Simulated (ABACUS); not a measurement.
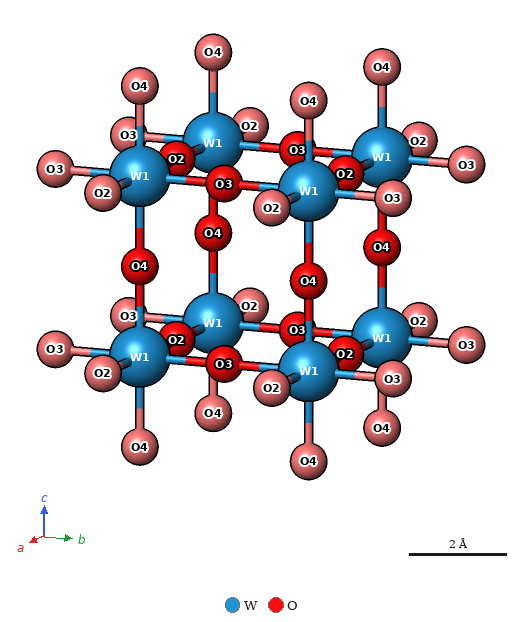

Figure 1. The structure as given in the input (ball-and-stick view of the cell of the calculation, seen slightly off an axis; neighbours outside the cell are drawn fainter; atoms are numbered from 1 in the order of the input). An atom can appear more than once, as a periodic image. Near neighbours in the periodic cell (some may lie outside the picture): W has 6 O at 1.90 Å; O has 2 W at 1.90 Å.

# Run report: WO3, band-structure run (part 1 of 2)

System: WO3 (4 atoms in the cell).
Method: Kohn-Sham DFT of a periodic cell, LDA, PseudoDojo NC SR 0.4.1 LDA stringent, no spin polarisation (ABACUS 3.10.1).

The structure derives from a Materials Project entry. It belongs to a series of runs on one base structure; here: bands on the converged density.

Input file
```
INPUT_PARAMETERS
suffix              WO3
calculation         nscf
basis_type          pw
pseudo_dir          ./
symmetry            -1
dft_functional      pz
ecutwfc             124.0
pseudo_rcut         7
nspin               1
nbands              34
ks_solver           dav
smearing_method     fd
smearing_sigma      0.00367493
scf_thr             1e-08
scf_nmax            100
mixing_type         broyden
mixing_beta         0.7
init_chg            file
pw_diag_thr         1e-07
out_band            1
kpar                4
```

File STRU
```
ATOMIC_SPECIES
W 183.8400 W.upf
O 15.9990 O.upf

LATTICE_CONSTANT
1.8897261246

LATTICE_VECTORS
3.8062047500 0.0000000000 0.0000000000
0.0000000000 3.8062047500 0.0000000000
0.0000000000 0.0000000000 3.8062047500

ATOMIC_POSITIONS
Direct

W
0.0
1
0.0000000000 0.0000000000 0.0000000000 1 1 1

O
0.0
3
0.5000000000 0.0000000000 0.0000000000 1 1 1
0.0000000000 0.5000000000 0.0000000000 1 1 1
0.0000000000 0.0000000000 0.5000000000 1 1 1
```

File KPT
```
K_POINTS
8
Line
0.00000000 0.00000000 0.00000000 10 // G
0.00000000 0.50000000 0.00000000 10 // X
0.50000000 0.50000000 0.00000000 10 // M
0.00000000 0.00000000 0.00000000 10 // G
0.50000000 0.50000000 0.50000000 10 // R
0.00000000 0.50000000 0.00000000 1 // X
0.50000000 0.50000000 0.00000000 10 // M
0.50000000 0.50000000 0.50000000 1 // R
```

Machine: 4 threads of Intel Xeon @ 2.50GHz (Skylake/Cascade Lake), 32 GiB of memory available, shared host.

Run as:
```bash
OMP_NUM_THREADS=1 mpirun -np 4 abacus > log
```

Log
```
ABACUS v3.10.1

               Atomic-orbital Based Ab-initio Computation at UStc

 ------------------------------------------------------------------------------------

 READING GENERAL INFORMATION
                           global_out_dir = OUT.WO3/
                           global_in_card = INPUT
                               pseudo_dir = ./
                              orbital_dir =
                                    DSIZE = 4
                                    GSIZE = 1

 READING UNITCELL INFORMATION
                                    ntype = 2
                  lattice constant (Bohr) = 1.88973
              lattice constant (Angstrom) = 1

 READING ATOM TYPE 1
                               atom label = W
                      L=0, number of zeta = 1
                      L=1, number of zeta = 1
                      L=2, number of zeta = 1
             number of atom for this type = 1

 READING ATOM TYPE 2
                               atom label = O
                      L=0, number of zeta = 1
                      L=1, number of zeta = 1
                      L=2, number of zeta = 1
             number of atom for this type = 3

                        TOTAL ATOM NUMBER = 4
DIRECT COORDINATES
    atom                   x                   y                   z     mag                  vx                  vy                  vz
taud_W1            0.0000000000        0.0000000000        0.0000000000  0.0000        0.0000000000        0.0000000000        0.0000000000
taud_O1            0.5000000000        0.0000000000        0.0000000000  0.0000        0.0000000000        0.0000000000        0.0000000000
taud_O2            0.0000000000        0.5000000000        0.0000000000  0.0000        0.0000000000        0.0000000000        0.0000000000
taud_O3            0.0000000000        0.0000000000        0.5000000000  0.0000        0.0000000000        0.0000000000        0.0000000000

                          Volume (Bohr^3) = 372.111
                             Volume (A^3) = 55.1412

 Lattice vectors: (Cartesian coordinate: in unit of a_0)
              +3.8062                  +0                  +0
                   +0             +3.8062                  +0
                   +0                  +0             +3.8062
 Reciprocal vectors: (Cartesian coordinate: in unit of 2 pi/a_0)
            +0.262729                  -0                  +0
                   -0           +0.262729                  -0
                   +0                  -0           +0.262729
 The esolver type has been set to : ksdft_pw

                PAO radial cut off (Bohr) = 7

 Read in pseudopotential file is W.upf
                     pseudopotential type = NC
          exchange-correlation functional = SLAPWNOGXNOGC
                 nonlocal core correction = 1
                        valence electrons = 28
                                     lmax = 3
                           number of zeta = 5
                     number of projectors = 8
                           L of projector = 0
                           L of projector = 0
                           L of projector = 1
                           L of projector = 1
                           L of projector = 2
                           L of projector = 2
                           L of projector = 3
                           L of projector = 3
 XC functional updated to : pz
          exchange-correlation functional = PZ
                PAO radial cut off (Bohr) = 7

 Read in pseudopotential file is O.upf
                     pseudopotential type = NC
          exchange-correlation functional = SLA PW NOGXNOGC
                 nonlocal core correction = 1
                        valence electrons = 6
                                     lmax = 2
                           number of zeta = 2
                     number of projectors = 5
                           L of projector = 0
                           L of projector = 0
                           L of projector = 1
                           L of projector = 1
                           L of projector = 2
 XC functional updated to : pz
          exchange-correlation functional = PZ
     initial pseudo atomic orbital number = 29

 SETUP THE ELECTRONS NUMBER
             electron number of element W = 28
       total electron number of element W = 28
             electron number of element O = 6
       total electron number of element O = 18
            AUTOSET number of electrons:  = 46
                           occupied bands = 23
                                   NBANDS = 34
                                   NLOCAL = 36

%%%%%%%%%%%%%%%%%%%%%%%%%%%%%%%%%%%%%%%%%%%%%%%%%%%%%%%%%%%%%%%%%%%%%%%%%%%%%%%%%%%%%%%%%%%%%%%%%%%%%%%%%%
 Warning: the number of valence electrons in pseudopotential > 6 for W: [Xe] 4f14 5d4 6s2
 Pseudopotentials with additional electrons can yield (more) accurate outcomes, but may be less efficient.
 If you're confident that your chosen pseudopotential is appropriate, you can safely ignore this warning.
%%%%%%%%%%%%%%%%%%%%%%%%%%%%%%%%%%%%%%%%%%%%%%%%%%%%%%%%%%%%%%%%%%%%%%%%%%%%%%%%%%%%%%%%%%%%%%%%%%%%%%%%%%

 SETUP THE PLANE WAVE BASIS
 energy cutoff for charge/potential (unit:Ry) = 496
            fft grid for charge/potential = [ 54, 54, 54 ]
                        fft grid division = [ 1, 1, 1 ]
        big fft grid for charge/potential = [ 54, 54, 54 ]
                                     nbxx = 157464
                                     nrxx = 157464

 SETUP PLANE WAVES FOR CHARGE/POTENTIAL
                    number of plane waves = 69239
                         number of sticks = 2029

 PARALLEL PW FOR CHARGE/POTENTIAL
     PROC   COLUMNS(POT)             PW
        1           2029          69239
 --------------- sum -------------------
        1           2029          69239
                            number of |g| = 543
                                  max |g| = 44.7982
                                  min |g| = 0

----------- Double Check Mixing Parameters Begin ------------
mixing_type: broyden
mixing_beta: 0.7
mixing_gg0: 1
mixing_gg0_min: 0.1
mixing_ndim: 8
----------- Double Check Mixing Parameters End ------------

 SETUP K-POINTS
                                    nspin = 1
                                   nkstot = 62
K-POINTS DIRECT COORDINATES
 KPOINTS    DIRECT_X    DIRECT_Y    DIRECT_Z  WEIGHT
       1  0.00000000  0.00000000  0.00000000  1.0000
       2  0.00000000  0.05000000  0.00000000  1.0000
       3  0.00000000  0.10000000  0.00000000  1.0000
       4  0.00000000  0.15000000  0.00000000  1.0000
       5  0.00000000  0.20000000  0.00000000  1.0000
       6  0.00000000  0.25000000  0.00000000  1.0000
       7  0.00000000  0.30000000  0.00000000  1.0000
       8  0.00000000  0.35000000  0.00000000  1.0000
       9  0.00000000  0.40000000  0.00000000  1.0000
      10  0.00000000  0.45000000  0.00000000  1.0000
      11  0.00000000  0.50000000  0.00000000  1.0000
      12  0.05000000  0.50000000  0.00000000  1.0000
      13  0.10000000  0.50000000  0.00000000  1.0000
      14  0.15000000  0.50000000  0.00000000  1.0000
      15  0.20000000  0.50000000  0.00000000  1.0000
      16  0.25000000  0.50000000  0.00000000  1.0000
      17  0.30000000  0.50000000  0.00000000  1.0000
      18  0.35000000  0.50000000  0.00000000  1.0000
      19  0.40000000  0.50000000  0.00000000  1.0000
      20  0.45000000  0.50000000  0.00000000  1.0000
      21  0.50000000  0.50000000  0.00000000  1.0000
      22  0.45000000  0.45000000  0.00000000  1.0000
      23  0.40000000  0.40000000  0.00000000  1.0000
      24  0.35000000  0.35000000  0.00000000  1.0000
      25  0.30000000  0.30000000  0.00000000  1.0000
      26  0.25000000  0.25000000  0.00000000  1.0000
      27  0.20000000  0.20000000  0.00000000  1.0000
      28  0.15000000  0.15000000  0.00000000  1.0000
      29  0.10000000  0.10000000  0.00000000  1.0000
      30  0.05000000  0.05000000  0.00000000  1.0000
[... 32 further k points ...]

           k-point number in this process = 16
       minimum distributed K point number = 15

[... K-POINTS CARTESIAN COORDINATES: 16 rows ...]

[... K-POINTS DIRECT COORDINATES: 16 rows ...]

 SETUP PLANE WAVES FOR WAVE FUNCTIONS
     energy cutoff for wavefunc (unit:Ry) = 124
              fft grid for wave functions = [ 54, 54, 54 ]
                    number of plane waves = 9843
                         number of sticks = 553

 PARALLEL PW FOR WAVE FUNCTIONS
     PROC   COLUMNS(POT)             PW
        1            553           9843
 --------------- sum -------------------
        1            553           9843

 SETUP NONLOCAL PSEUDOPOTENTIALS IN PLANE WAVE BASIS
 W non-local projectors:
 projector 1 L=0
 projector 2 L=0
 projector 3 L=1
 projector 4 L=1
 projector 5 L=2
 projector 6 L=2
 projector 7 L=3
 projector 8 L=3
 O non-local projectors:
 projector 1 L=0
 projector 2 L=0
 projector 3 L=1
 projector 4 L=1
 projector 5 L=2
      TOTAL NUMBER OF NONLOCAL PROJECTORS = 71

 Init Non-Local PseudoPotential table :
 Init Non-Local-Pseudopotential done.

                                     npwx = 8722

 Make real space PAO into reciprocal space.
       max mesh points in Pseudopotential = 701
     dq(describe PAO in reciprocal space) = 0.01
                                    max q = 1341

 number of pseudo atomic orbitals for W is 5
WARNING: norm of atomic wavefunction # 4 of atomic type W is 0.999384, renormalized
WARNING: norm of atomic wavefunction # 5 of atomic type W is 0.996631, renormalized

 number of pseudo atomic orbitals for O is 2
WARNING: norm of atomic wavefunction # 2 of atomic type O is 0.99998, renormalized

 -------------------------------------------
 NONSELF-CONSISTENT
 -------------------------------------------
                                 init_chg = file
 try to read charge from file
 Read in the charge density: OUT.WO3//WO3-CHARGE-DENSITY.restart

 PW ALGORITHM --------------- ION=   1  ELEC=   1--------------------------------

 k(1/62) Iter steps (avg)=9 threshold=1e-07
 k(2/62) Iter steps (avg)=12 threshold=1e-07
 k(3/62) Iter steps (avg)=11 threshold=1e-07
 k(4/62) Iter steps (avg)=10 threshold=1e-07
 k(5/62) Iter steps (avg)=10 threshold=1e-07
 k(6/62) Iter steps (avg)=10 threshold=1e-07
 k(7/62) Iter steps (avg)=11 threshold=1e-07
 k(8/62) Iter steps (avg)=11 threshold=1e-07
 k(9/62) Iter steps (avg)=12 threshold=1e-07
 k(10/62) Iter steps (avg)=13 threshold=1e-07
```

Time and hardware: the ABACUS run behind this (4 atoms in its input, one SCF iteration) took 31 s of wall time on 4 MPI ranks of Intel Xeon Platinum 8259CL (Skylake/Cascade Lake). The machine was shared, so the time is rough.
